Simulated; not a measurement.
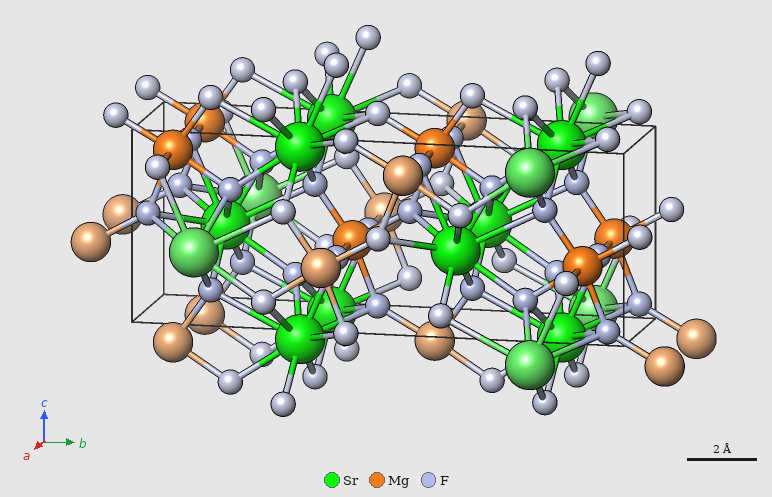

View slightly off an axis, drawn as a ball-and-stick model. The lines enclose the conventional unit cell; boundary atoms appear with their images. Periodic images bonded to atoms of the box are shown as well, in fainter colours.

Size of the cell: a = 3.99 Å, b = 14.67 Å, c = 5.71 Å, α = 90.00°, β = 90.00°, γ = 90.00°.

Bonding distances used: F–Mg up to 2.49 Å, F–Sr up to 3.28 Å (cut-off distances).

The composition is SrMgF4.

**What lattice type does the structure have?**

Base-centred orthorhombic.

**What is Mg bonded to?**

Each Mg has six F in a distorted octahedral arrangement at about 1.9 to 2.0 Å.

**What lies around Sr?**

Each Sr has nine F at about 2.5 to 3.0 Å.

**Does the bonding give isolated units, chains, sheets or a framework?**

With all bonds counted the structure is a three-dimensional framework. Leaving out the bonds to Sr, what remains is MgF4 layers parallel to (010).

**How many bonded neighbours has each element?**

Going by the bonds shown, the numbers of neighbours are F 3 to 4 (mean 3.8).

About the cell: it is a measured structure from the Crystallography Open Database, scaled to 103.8 % of the listed volume, and it is unrelaxed. A calculation with the program used it as input.

The run behind this (12 atoms in its input) took 42 s of wall time on one thread (processor not recorded). The program was a development build.
